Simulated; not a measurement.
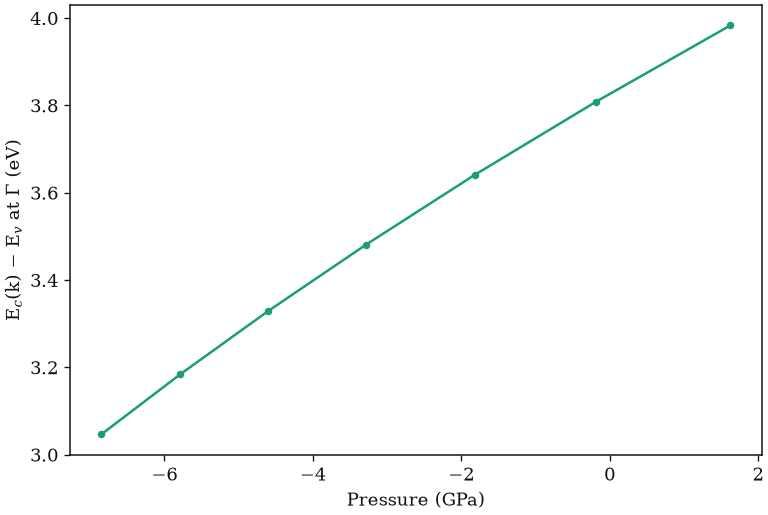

Lowest conduction level at Γ, counted from the valence-band top at Γ.

System: rocksalt MgS, space group Fm-3m, 2 atoms in the primitive cell. The cell is scaled uniformly. Method: LDA, built-in PAW, no spin polarisation, no spin-orbit coupling, 9×9×9 k mesh, 420 eV cutoff, Fermi-Dirac smearing of 0.05 eV.

Q: How does this level move from −6.9 GPa to 1.6 GPa?

A: Γ rises by 0.93 eV.

Q: What is the pressure coefficient?

A: A straight line through the points has a slope of +110 at Γ (meV per GPa).

The values:
```csv
pressure,Γ (eV),volume (Å³/atom)
−6.9 GPa,3.05,18.67
−5.8 GPa,3.18,18.31
−4.6 GPa,3.33,17.96
−3.3 GPa,3.48,17.61
−1.8 GPa,3.64,17.26
−0.2 GPa,3.81,16.91
1.6 GPa,3.98,16.55
```

The smallest gap on the k mesh is 2.57, 2.61, 2.65, 2.69, 2.73, 2.78 and 2.82 eV in turn; it lies up to 1.16 eV under the lowest value plotted. The PAW data sets were made with another functional. LDA, GGA and most meta-GGA functionals understate gaps. A mesh with an odd division misses points of the zone boundary, where a smaller gap can lie.

Wall-clock times with 2 atoms in the input: LDA single point (6 runs), 0.55 to 0.79 s each on 2 threads of Arm Neoverse V1; LDA band structure, 3.5 s on one thread of Intel Xeon at 2.3 GHz. The times give a sense of scale, and aren't a controlled comparison. The hosts were shared with other jobs. The program was a development build.
